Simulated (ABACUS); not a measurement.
**GeSe: single-point calculation at one volume of an equation of state (part 1 of 3)**

- system: GeSe (Pnma, 8 atoms in the cell)
- method: Kohn-Sham DFT of a periodic cell, PBE, PseudoDojo NC SR 0.4.1 PBE standard, no spin polarisation (ABACUS 3.10.1)

The structure derives from an entry of the Crystallography Open Database. It belongs to a series of runs on one base structure; here: volume scaled by 1.0.

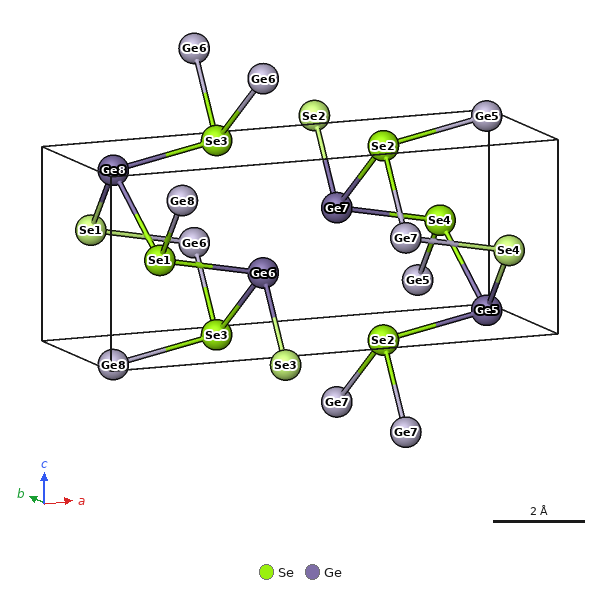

*The structure (ball-and-stick view of the cell of the calculation, seen slightly off an axis; neighbours outside the cell are drawn fainter; atoms are numbered from 1 in the order of the input).*

Near neighbours in the crystal (not all of them lie inside the picture): Se has 3 Ge at 2.54 to 2.58 Å; Ge has 3 Se at 2.54 to 2.58 Å.

**Input**
```
INPUT_PARAMETERS
suffix              GeSe
calculation         scf
basis_type          pw
pseudo_dir          ./
symmetry            1
dft_functional      pbe
ecutwfc             87
pseudo_rcut         10
nspin               1
nbands              72
ks_solver           dav
smearing_method     fd
smearing_sigma      0.00367493
scf_thr             1e-08
scf_nmax            100
mixing_type         broyden
mixing_beta         0.7
cal_force           1
cal_stress          1
kpar                4
```

**File STRU**
```
ATOMIC_SPECIES
Se 78.9710 Se.upf
Ge 72.6300 Ge.upf

LATTICE_CONSTANT
1.8897261246

LATTICE_VECTORS
10.7900000000 0.0000000000 0.0000000000
0.0000000000 3.8200000000 0.0000000000
0.0000000000 0.0000000000 4.3800000000

ATOMIC_POSITIONS
Direct

Se
0.0
4
0.1480000000 0.2500000000 0.5030000000 1 1 1
0.6480000000 0.2500000000 0.9970000000 1 1 1
0.3520000000 0.7500000000 0.0030000000 1 1 1
0.8520000000 0.7500000000 0.4970000000 1 1 1

Ge
0.0
4
0.8790000000 0.2500000000 0.1060000000 1 1 1
0.3790000000 0.2500000000 0.3940000000 1 1 1
0.6210000000 0.7500000000 0.6060000000 1 1 1
0.1210000000 0.7500000000 0.8940000000 1 1 1
```

**File KPT**
```
K_POINTS
0
Gamma
3 7 6 0 0 0
```

Launched with:
```bash
OMP_NUM_THREADS=1 mpirun -np 4 abacus > log
```

**The program's output**
```
ABACUS v3.10.1

               Atomic-orbital Based Ab-initio Computation at UStc

 ------------------------------------------------------------------------------------

 READING GENERAL INFORMATION
                           global_out_dir = OUT.GeSe/
                           global_in_card = INPUT
                               pseudo_dir = ./
                              orbital_dir =
                                    DSIZE = 4
                                    GSIZE = 1

 READING UNITCELL INFORMATION
                                    ntype = 2
                  lattice constant (Bohr) = 1.88973
              lattice constant (Angstrom) = 1

 READING ATOM TYPE 1
                               atom label = Se
                      L=0, number of zeta = 1
                      L=1, number of zeta = 1
                      L=2, number of zeta = 1
             number of atom for this type = 4

 READING ATOM TYPE 2
                               atom label = Ge
                      L=0, number of zeta = 1
                      L=1, number of zeta = 1
                      L=2, number of zeta = 1
             number of atom for this type = 4

                        TOTAL ATOM NUMBER = 8
DIRECT COORDINATES
    atom                   x                   y                   z     mag                  vx                  vy                  vz
taud_Se1            0.1480000000        0.2500000000        0.5030000000  0.0000        0.0000000000        0.0000000000        0.0000000000
taud_Se2            0.6480000000        0.2500000000        0.9970000000  0.0000        0.0000000000        0.0000000000        0.0000000000
taud_Se3            0.3520000000        0.7500000000        0.0030000000  0.0000        0.0000000000        0.0000000000        0.0000000000
taud_Se4            0.8520000000        0.7500000000        0.4970000000  0.0000        0.0000000000        0.0000000000        0.0000000000
taud_Ge1            0.8790000000        0.2500000000        0.1060000000  0.0000        0.0000000000        0.0000000000        0.0000000000
taud_Ge2            0.3790000000        0.2500000000        0.3940000000  0.0000        0.0000000000        0.0000000000        0.0000000000
taud_Ge3            0.6210000000        0.7500000000        0.6060000000  0.0000        0.0000000000        0.0000000000        0.0000000000
taud_Ge4            0.1210000000        0.7500000000        0.8940000000  0.0000        0.0000000000        0.0000000000        0.0000000000

                          Volume (Bohr^3) = 1218.3
                             Volume (A^3) = 180.534

 Lattice vectors: (Cartesian coordinate: in unit of a_0)
               +10.79                  +0                  +0
                   +0               +3.82                  +0
                   +0                  +0               +4.38
 Reciprocal vectors: (Cartesian coordinate: in unit of 2 pi/a_0)
           +0.0926784                  -0                  +0
                   -0            +0.26178                  -0
                   +0                  -0           +0.228311
 The esolver type has been set to : ksdft_pw

                PAO radial cut off (Bohr) = 10

 Read in pseudopotential file is Se.upf
                     pseudopotential type = NC
          exchange-correlation functional = PBE
                 nonlocal core correction = 1
                        valence electrons = 16
                                     lmax = 2
                           number of zeta = 3
                     number of projectors = 6
                           L of projector = 0
                           L of projector = 0
                           L of projector = 1
                           L of projector = 1
                           L of projector = 2
                           L of projector = 2
                PAO radial cut off (Bohr) = 10

 Read in pseudopotential file is Ge.upf
                     pseudopotential type = NC
          exchange-correlation functional = PBE
                 nonlocal core correction = 1
                        valence electrons = 14
                                     lmax = 2
                           number of zeta = 3
                     number of projectors = 6
                           L of projector = 0
                           L of projector = 0
                           L of projector = 1
                           L of projector = 1
                           L of projector = 2
                           L of projector = 2
     initial pseudo atomic orbital number = 72

 SETUP THE ELECTRONS NUMBER
            electron number of element Se = 16
      total electron number of element Se = 64
            electron number of element Ge = 14
      total electron number of element Ge = 56
            AUTOSET number of electrons:  = 120
                           occupied bands = 60
                                   NBANDS = 72
                                   NLOCAL = 72

%%%%%%%%%%%%%%%%%%%%%%%%%%%%%%%%%%%%%%%%%%%%%%%%%%%%%%%%%%%%%%%%%%%%%%%%%%%%%%%%%%%%%%%%%%%%%%%%%%%%%%%%%%
 Warning: the number of valence electrons in pseudopotential > 6 for Se: [Ar] 3d10 4s2 4p4
 Warning: the number of valence electrons in pseudopotential > 4 for Ge: [Ar] 3d10 4s2 4p2
 Pseudopotentials with additional electrons can yield (more) accurate outcomes, but may be less efficient.
 If you're confident that your chosen pseudopotential is appropriate, you can safely ignore this warning.
%%%%%%%%%%%%%%%%%%%%%%%%%%%%%%%%%%%%%%%%%%%%%%%%%%%%%%%%%%%%%%%%%%%%%%%%%%%%%%%%%%%%%%%%%%%%%%%%%%%%%%%%%%

 SETUP THE PLANE WAVE BASIS
 energy cutoff for charge/potential (unit:Ry) = 348
            fft grid for charge/potential = [ 125, 45, 50 ]
                        fft grid division = [ 1, 1, 1 ]
        big fft grid for charge/potential = [ 125, 45, 50 ]
                                     nbxx = 281250
                                     nrxx = 281250

 SETUP PLANE WAVES FOR CHARGE/POTENTIAL
                    number of plane waves = 133663
                         number of sticks = 4083

 PARALLEL PW FOR CHARGE/POTENTIAL
     PROC   COLUMNS(POT)             PW
        1           4083         133663
 --------------- sum -------------------
        1           4083         133663
                            number of |g| = 18037
                                  max |g| = 31.4766
                                  min |g| = 0

----------- Double Check Mixing Parameters Begin ------------
mixing_type: broyden
mixing_beta: 0.7
mixing_gg0: 1
mixing_gg0_min: 0.1
mixing_ndim: 8
----------- Double Check Mixing Parameters End ------------

 LATTICE VECTORS: (CARTESIAN COORDINATE: IN UNIT OF A0)
               +10.79                  +0                  +0
                   +0               +3.82                  +0
                   +0                  +0               +4.38
                       right hand lattice = 1
                                   NORM_A = 10.79
                                   NORM_B = 3.82
                                   NORM_C = 4.38
                           ALPHA (DEGREE) = 90
                           BETA  (DEGREE) = 90
                           GAMMA (DEGREE) = 90

 The lattice vectors have been changed (STRU_SIMPLE.cif)

(for optimal symmetric configuration:)
                             BRAVAIS TYPE = 8
                     BRAVAIS LATTICE NAME = 08. Orthorhombic P(simple)
                                    ibrav = 8
                                    IBRAV = 8
                                  BRAVAIS = SIMPLE ORTHORHOMBIC CELL
                       LATTICE CONSTANT A = 3.82
                                B/A RATIO = 1.1466
                                C/A RATIO = 2.82461
Original cell was already a primitive cell.
                        ROTATION MATRICES = 8
              PURE POINT GROUP OPERATIONS = 2
                   SPACE GROUP OPERATIONS = 8
                                       C2 = 0
                                       C3 = 0
                                       C4 = 0
                                       C6 = 0
                                       S1 = 0
                                       S3 = 0
                                       S4 = 0
                                       S6 = 0
                              POINT GROUP = S_2
                                       C2 = 3
                                       C3 = 0
                                       C4 = 0
                                       C6 = 0
                                       S1 = 3
                                       S3 = 0
                                       S4 = 0
                                       S6 = 0
               POINT GROUP IN SPACE GROUP = D_2h

 SETUP K-POINTS
                                    nspin = 1
                   Input type of k points = Monkhorst-Pack(Gamma)
                                   nkstot = 126
                       right hand lattice = 1
(for reciprocal lattice: )
                             BRAVAIS TYPE = 8
                     BRAVAIS LATTICE NAME = 08. Orthorhombic P(simple)
                                    ibrav = 8
                       right hand lattice = 1
(for k-lattice: )
                             BRAVAIS TYPE = 8
                     BRAVAIS LATTICE NAME = 08. Orthorhombic P(simple)
                                    ibrav = 8
                       right hand lattice = 1
                        ROTATION MATRICES = 8
                               nkstot_ibz = 32
K-POINTS REDUCTION ACCORDING TO SYMMETRY
     IBZ    DIRECT_X    DIRECT_Y    DIRECT_Z  WEIGHT  ibz2bz
       1  0.00000000  0.00000000  0.00000000  0.0079       0
       2  0.33333333  0.00000000  0.00000000  0.0159       1
       3  0.00000000  0.14285714  0.00000000  0.0159       3
       4  0.33333333  0.14285714  0.00000000  0.0317       4
       5  0.00000000  0.28571429  0.00000000  0.0159       6
       6  0.33333333  0.28571429  0.00000000  0.0317       7
       7  0.00000000  0.42857143  0.00000000  0.0159       9
       8  0.33333333  0.42857143  0.00000000  0.0317      10
       9  0.00000000  0.00000000  0.16666667  0.0159      21
      10  0.33333333  0.00000000  0.16666667  0.0317      22
      11  0.00000000  0.14285714  0.16666667  0.0317      24
      12  0.33333333  0.14285714  0.16666667  0.0635      25
      13  0.00000000  0.28571429  0.16666667  0.0317      27
      14  0.33333333  0.28571429  0.16666667  0.0635      28
      15  0.00000000  0.42857143  0.16666667  0.0317      30
      16  0.33333333  0.42857143  0.16666667  0.0635      31
      17  0.00000000  0.00000000  0.33333333  0.0159      42
      18  0.33333333  0.00000000  0.33333333  0.0317      43
      19  0.00000000  0.14285714  0.33333333  0.0317      45
      20  0.33333333  0.14285714  0.33333333  0.0635      46
      21  0.00000000  0.28571429  0.33333333  0.0317      48
      22  0.33333333  0.28571429  0.33333333  0.0635      49
      23  0.00000000  0.42857143  0.33333333  0.0317      51
      24  0.33333333  0.42857143  0.33333333  0.0635      52
      25  0.00000000  0.00000000  0.50000000  0.0079      63
      26  0.33333333  0.00000000  0.50000000  0.0159      64
      27  0.00000000  0.14285714  0.50000000  0.0159      66
      28  0.33333333  0.14285714  0.50000000  0.0317      67
      29  0.00000000  0.28571429  0.50000000  0.0159      69
      30  0.33333333  0.28571429  0.50000000  0.0317      70
[... 2 further k points ...]

                               nkstot now = 32
[... K-POINTS DIRECT COORDINATES: 32 rows ...]

           k-point number in this process = 8
       minimum distributed K point number = 8
[... stars of the k points ...]

[... K-POINTS CARTESIAN COORDINATES: 8 rows ...]

[... K-POINTS DIRECT COORDINATES: 8 rows ...]

 SETUP PLANE WAVES FOR WAVE FUNCTIONS
     energy cutoff for wavefunc (unit:Ry) = 87
              fft grid for wave functions = [ 125, 45, 50 ]
                    number of plane waves = 18793
                         number of sticks = 1109

 PARALLEL PW FOR WAVE FUNCTIONS
     PROC   COLUMNS(POT)             PW
        1           1109          18793
 --------------- sum -------------------
        1           1109          18793

 SETUP NONLOCAL PSEUDOPOTENTIALS IN PLANE WAVE BASIS
 Se non-local projectors:
 projector 1 L=0
 projector 2 L=0
 projector 3 L=1
 projector 4 L=1
 projector 5 L=2
 projector 6 L=2
 Ge non-local projectors:
 projector 1 L=0
 projector 2 L=0
 projector 3 L=1
 projector 4 L=1
 projector 5 L=2
 projector 6 L=2
      TOTAL NUMBER OF NONLOCAL PROJECTORS = 144

 Init Non-Local PseudoPotential table :
 Init Non-Local-Pseudopotential done.

                                     npwx = 16734

 Make real space PAO into reciprocal space.
       max mesh points in Pseudopotential = 1001
     dq(describe PAO in reciprocal space) = 0.01
                                    max q = 1124
```

The PBE equation of state behind this (8 atoms in its input) took 2.3 min (wall time) on 4 MPI ranks of Intel Xeon 6975P-C (Granite Rapids). The host was shared with other jobs, which can slow a run.
